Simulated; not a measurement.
# Run report: WSe2, single-point calculation

System: WSe2 (6 atoms in the cell).
Method: DFT PBEsol, scalar-relativistic, plane waves, PAW, no spin polarisation.

The structure derives from an entry of the Crystallography Open Database.

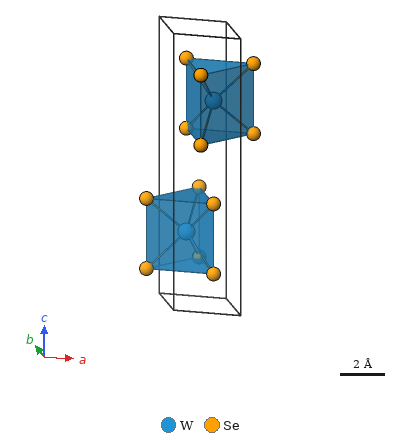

Fig. 1: The structure as given in the input (polyhedral view of the cell of the calculation, seen slightly off an axis; polyhedra are completed across the faces of the cell). An atom can appear more than once, as a periodic image.

## Input
```yaml
crystal:
  lattice:
    - [3.2711504298, 0.0, 0.0]
    - [-1.6355752149, 2.8328993719, 0.0]
    - [0.0, 0.0, 13.2206659015]
  atoms:
    - { symbol: W, position: [0.3333333333, 0.6666666667, 0.25] }
    - { symbol: W, position: [0.6666666667, 0.3333333333, 0.75] }
    - { symbol: Se, position: [0.3333333333, 0.6666666667, 0.623386149] }
    - { symbol: Se, position: [0.6666666667, 0.3333333333, 0.123386149] }
    - { symbol: Se, position: [0.3333333333, 0.6666666667, 0.876613851] }
    - { symbol: Se, position: [0.6666666667, 0.3333333333, 0.376613851] }
basis:
  ecutwfc: 420
kpoints:
  mp_grid: { grid: [12, 12, 2] }
hamiltonian:
  xc: pbesol
scf:
  occupations: { method: gaussian, width: 0.05 }
output:
  forces: true
  stress: true
  eigenvalues: true
  write_density: true
  write_potential: true
  elf: true
  volumetric_format: npy
```

Hardware: 2 threads of Arm Neoverse V1, 24 GiB of memory available, shared host.

Run as:
```bash
dft run input.yaml --threads 2 --pin off --max-ram 5120MiB --backend cpu --events-out ev --progress --plain --runs-dir out
```

## The program's output
```
Engine: dft, aarch64-unknown-linux-gnu
Pseudopotentials: kind: paw
Pseudopotential: W, paw, valence charge 14, recommended cutoff 420 eV (normal), W.paw
Pseudopotential: Se, paw, valence charge 16, recommended cutoff 420 eV (normal), Se.paw
Functional definition: PBEsol
  exchange = pbesol_x
  correlation = pbesol_c
Crystal: 6 atoms, lattice volume = 122.514 Å³
Basis set: ecut = 420 eV, 2457 PW (Γ), exchange–correlation on 48×48×180 points (8 copies of the dense FFT grid, shifted against one another)
Bands: 56, of which v1, the nominal top of the filled ones, is band 46 counted from 1 (45 counted from 0)
Symmetry: 24 space group operations
Space group: P63/mmc (ITA 194), of the structure as read, at distance tolerance 5.0e-5 Å
k-points: 38 of 288
Non-local potential: W, projectors of the file, l = 0: 3, l = 1: 2, l = 2: 2, l = 3: 1
Non-local potential: Se, projectors of the file, l = 0: 2, l = 1: 2, l = 2: 3, l = 3: 1
PAW form: soft (Blöchl's): semilocal exchange-correlation on the pseudo side does not see the compensation charge
PAW frozen core: W, regenerated for the run's functional, and the local potential with it (the file was generated under x = pbe(κ = 0.804, μ = 0.2195149727645171), c = pbe(β = 0.06672455060314922))
PAW frozen core: Se, regenerated for the run's functional, and the local potential with it (the file was generated under x = pbe(κ = 0.804, μ = 0.2195149727645171), c = pbe(β = 0.06672455060314922))
PAW one-centre angular grid: W, 590 points (default); XC on 64 Gauss nodes
PAW one-centre angular grid: Se, 590 points (default); XC on 64 Gauss nodes
Initial density: superposition of atomic densities (neutral atoms: chi_scale 0, normalization atom), corrected by the library's trained network
Initial wavefunctions: pseudopotential atomic-orbital guess
Functional: x = pbesol(κ = 0.804, μ = 0.12345679012345678), c = pbesol(β = 0.046)
SCF iter   1: F=—  HF=-42213.529139 eV  |F-HF|=—  |Δ(HF+E_count)|=         —  Δρ=4.96e-3  dr2=2.17e-2  ethr=1.77e-3  ⟨swp⟩=6.3  Hψ=7703  notcnv=0  defer=1
preconditioner: auto → Resta (q_TF=auto, 2.601 Å⁻¹)  ε∞=6.0  [insulator: Δε(μ)=1.038 eV  Ē_g=9.017 eV  σ=0.050 eV  W_gap=1.00  n_scr=40 (ndim 8)  ℏωp=20.1 eV  f_vac=0.061  D(μ)=0.00/eV (n_scr^D=0)  ε∞_Penn≈6.0]
SCF iter   2: F=—  HF=-42213.531617 eV  |F-HF|=—  |Δ(HF+E_count)|=   2.48e-3  Δρ=2.71e-3  dr2=3.14e-3  ethr=2.36e-5  ⟨swp⟩=2.6  Hψ=3887  notcnv=0  defer=66
SCF iter   3: F=—  HF=-42213.533294 eV  |F-HF|=—  |Δ(HF+E_count)|=   1.68e-3  Δρ=1.40e-3  dr2=8.94e-4  ethr=3.42e-6  ⟨swp⟩=2.1  Hψ=2284  notcnv=0  defer=66
SCF iter   4: F=—  HF=-42213.534039 eV  |F-HF|=—  |Δ(HF+E_count)|=   7.45e-4  Δρ=1.06e-4  dr2=2.89e-5  ethr=9.71e-7  ⟨swp⟩=2.0  Hψ=2700  notcnv=0  defer=66
SCF iter   5: F=—  HF=-42213.534039 eV  |F-HF|=—  |Δ(HF+E_count)|=   5.88e-7  Δρ=3.82e-5  dr2=2.77e-6  ethr=3.14e-8  ⟨swp⟩=2.0  Hψ=2620  notcnv=0  defer=66
SCF iter   6: F=—  HF=-42213.534042 eV  |F-HF|=—  |Δ(HF+E_count)|=   2.40e-6  Δρ=1.43e-5  dr2=3.44e-7  ethr=3.01e-9  ⟨swp⟩=2.0  Hψ=3700  notcnv=0  defer=66
SCF iter   7: F=-42213.534042 eV  HF=-42213.534042 eV  |F-HF|=1.25e-8  |Δ(HF+E_count)|=   3.79e-7  Δρ=3.97e-6  dr2=2.85e-8  ethr=1.09e-10  ⟨swp⟩=13.7  Hψ=16140  notcnv=0
SCF 1 converged in 7 iterations: F = -42213.534042 eV  dr2 = 2.85e-8
  Residual-converged pass: ⟨swp⟩=1.0  Hψ=2281  notcnv=0  max |occ|·‖R‖ = 7.0e-9 eV (tolerance 1.0e-8 eV)  dr2=2.85e-8  dr2_onsite=3.49e-8  max |Δocc| = 3.6e-60
  greatest PAW one-centre occupation: 1.000 electrons in one spin orbital (limit 2), on the Se atom at site 5 (counted from 0), in its partial waves of l = 2
```

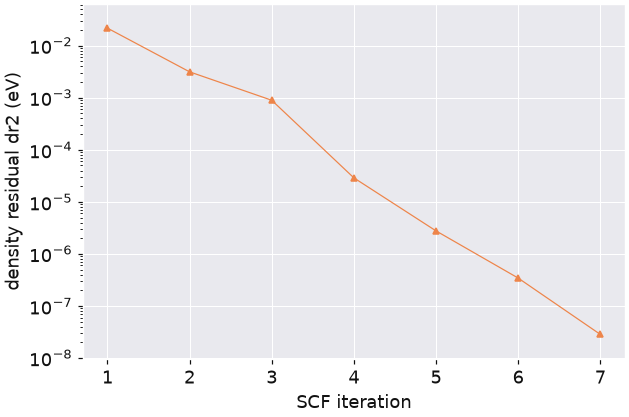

Fig. 2: Convergence of the self-consistent field: density residual dr2 against the SCF iteration. The residual falls at every step.

```
SCF converged after 7 iterations
Free energy (F): -42213.534042 eV
Harris-Foulkes:  -42213.534042 eV  (|F-HF|=1.25e-8)
Internal energy: -42213.534042 eV  (E = F + TS)
E sigma→0 (E₀):  -42213.534042 eV
Fermi energy:    13.097651 eV
--- Per-component energies (eV) ---
  E_band       = -1710.201710
  E_kinetic    = 1380.162187
  E_local      = -11754.534710  (includes V_loc(G=0)·N_el)
  E_nonlocal   = -2362.009182
  E_hartree    = 5642.210749
  E_xc         = -946.295413
  E_vxc        = -873.003315  (∫ρ·V_xc dr)
  E_paw        = -24344.668842  (= ΣΔE_a)
  E_vpaw       = 614.765890  (= ΣTr[D̂ρ^β])
  E_aug_tail   = -0.002571  (compensation charges beyond the density's cutoff)
  E_ewald      = -9832.873646
  E_core_change = 4.477386  (= ΣΔE_core)
  E_smearing   = -0.000000  (= −TS)
  E_closure    = 0.000000  (closes the sum)
  Σ components = -42213.534042   (vs F -42213.534042, Δ=0.00e0)
--- Forces (eV/Å), atoms counted from 1 ---
  atom   1  W     -0.00000000    -0.00000000     0.00000000
  atom   2  W     -0.00000000     0.00000000     0.00000000
  atom   3  Se    -0.00000000    -0.00000000    -0.00421082
  atom   4  Se    -0.00000000     0.00000000    -0.00421082
  atom   5  Se    -0.00000000    -0.00000000     0.00421082
  atom   6  Se    -0.00000000     0.00000000     0.00421082
  max |Σ_I F_I| component: 2.78e-17 eV/Å
--- Stress (GPa, compression-positive) ---
        0.012813       0.000000       0.000000
        0.000000       0.012813       0.000000
        0.000000       0.000000       0.049192
  P = ⅓ Tr σ = 0.0249 GPa (0.249 kbar)
--- Band table (eV; the first three rows and the last of 38) ---
  k-point 0: bands = ["-61.5244", "-61.5244", "-35.1981", "-35.1981", "-35.1981", "-35.1981", "-35.1975", "-35.1975", "-35.1975", "-35.1975", "-35.1689", "-35.1689", "-35.1687", "-35.1687", "-35.1677", "-35.1677", "-35.1675", "-35.1675", "-35.1570", "-35.1568", "-35.1548", "-35.1546", "-25.8250", "-25.8250", "-25.6709", "-25.6709", "-25.6709", "-25.6709", "-2.6556", "-2.4578", "-1.4427", "-1.1052", "5.5359", "6.4890", "9.0667", "10.0099", "10.0099", "10.0222", "10.0222", "11.1581", "11.1581", "11.1983", "11.1983", "11.3936", "11.4942", "12.5787", "15.3800", "15.3800", "15.4196", "15.4196", "15.5001", "15.5001", "15.6633", "15.6633", "17.1505", "17.8379"]
  k-point 1: bands = ["-61.5244", "-61.5244", "-35.1981", "-35.1981", "-35.1981", "-35.1981", "-35.1975", "-35.1975", "-35.1975", "-35.1975", "-35.1688", "-35.1688", "-35.1688", "-35.1688", "-35.1676", "-35.1676", "-35.1676", "-35.1676", "-35.1569", "-35.1569", "-35.1547", "-35.1547", "-25.8250", "-25.8250", "-25.6709", "-25.6709", "-25.6709", "-25.6709", "-2.5681", "-2.5681", "-1.2644", "-1.2644", "5.9414", "5.9414", "9.9945", "9.9945", "10.0160", "10.0160", "10.0160", "10.0160", "11.1782", "11.1782", "11.1782", "11.1782", "12.3389", "12.3389", "15.3880", "15.3880", "15.3880", "15.3880", "15.5932", "15.5932", "15.5932", "15.5932", "17.5163", "17.5163"]
  k-point 2: bands = ["-61.5237", "-61.5237", "-35.1980", "-35.1980", "-35.1978", "-35.1977", "-35.1975", "-35.1975", "-35.1972", "-35.1971", "-35.1690", "-35.1690", "-35.1688", "-35.1688", "-35.1679", "-35.1677", "-35.1677", "-35.1676", "-35.1568", "-35.1566", "-35.1546", "-35.1544", "-25.8215", "-25.8215", "-25.6881", "-25.6881", "-25.6749", "-25.6749", "-2.5475", "-2.3501", "-1.3838", "-1.0549", "5.6743", "6.6270", "8.9664", "9.6830", "9.7044", "10.1127", "10.1305", "10.5766", "10.9722", "11.0178", "11.1277", "11.5229", "11.6927", "12.4310", "15.0970", "15.1544", "15.2002", "15.2778", "15.3454", "15.5334", "15.5460", "15.6253", "17.7870", "18.3759"]
  k-point 37: bands = ["-61.5117", "-61.5117", "-35.1962", "-35.1962", "-35.1949", "-35.1949", "-35.1947", "-35.1947", "-35.1946", "-35.1946", "-35.1709", "-35.1709", "-35.1699", "-35.1699", "-35.1689", "-35.1689", "-35.1687", "-35.1687", "-35.1545", "-35.1545", "-35.1520", "-35.1520", "-25.8597", "-25.8597", "-25.8311", "-25.8311", "-25.7654", "-25.7654", "-0.1642", "-0.1642", "-0.0794", "-0.0794", "6.8381", "6.8381", "6.9743", "6.9743", "7.8922", "7.8922", "8.3832", "8.3832", "9.1563", "9.1563", "9.9270", "9.9270", "12.3283", "12.3283", "14.0473", "14.0473", "15.0660", "15.0660", "15.9141", "15.9141", "17.1146", "17.1146", "18.7366", "18.7366"]
```

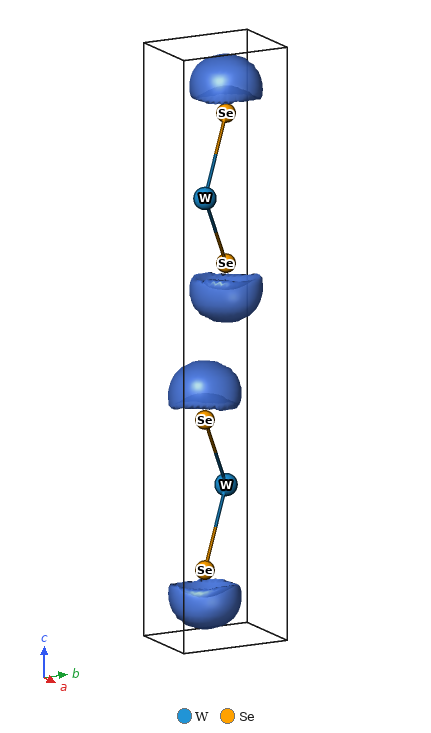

Fig. 3: Isosurface of the electron localisation function at 0.8 (blue), seen slightly off an axis. Only the valence region is drawn (cores and ρ < 0.01 e/Å³ removed). Sticks mark near contacts. The outline is the cell set on symmetry axes. Values along some short contacts: W–Se (2.52 Å): the ELF is about 0.55 at the midpoint. The plotted fields are those of the smooth pseudo-waves, so they aren't physical inside the PAW spheres.

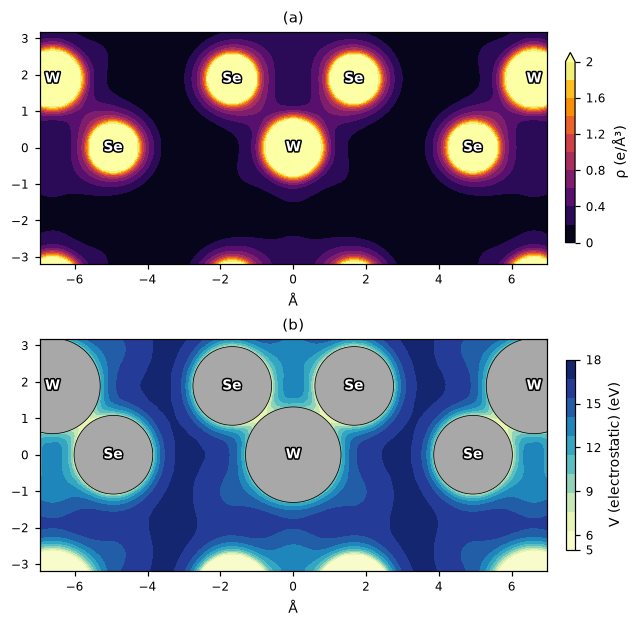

Fig. 4: (a) valence charge density (pseudo); (b) electrostatic potential energy of an electron on the (110) plane of the conventional cell. Grey discs, where drawn, cover atomic cores. The section cuts through W and Se sites. W–Se (2.52 Å): ρ is about 0.56 e/Å³ halfway. Away from the nuclei the density in this plane falls to 0.02 e/Å³ at its lowest. Outside the cores the potential energy rises away from the atoms and is highest about 2.5 Å from the nearest atoms; outside the discs it spans about 12 eV, and its zero is arbitrary.

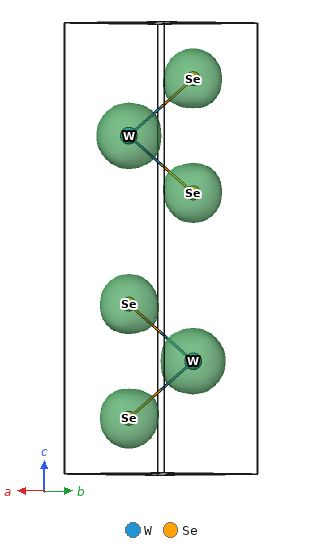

Fig. 5: Isosurface of the valence pseudo-density at 0.8 e/Å³ (green), seen at an oblique angle. Sticks mark near contacts. The outline is the cell set on symmetry axes. At this value the density breaks into separate islands; it holds about 70 % of the electrons treated as valence (semicore included). It is pinched off along the W–Se (2.52 Å) contacts. On the grid the lowest density along these lines, outside the cores, is 0.56 e/Å³ (W–Se, 2.52 Å).

## Results in brief

- outcome: converged
- space group (tolerance 0.01 Å): P6₃/mmc (194)
- electrons treated: 92
- free energy: −42213.5340 eV
- Fermi energy: 13.098 eV
- gap on the k-point mesh: 1.04 eV
- pressure: 0.02 GPa
- largest force (length of the vector): 0.004 eV/Å
- wall time: 12 s (CPU time 21 s)
- peak memory: 0.53 GiB

## Notes

Spin–orbit coupling is left out, which matters for W.
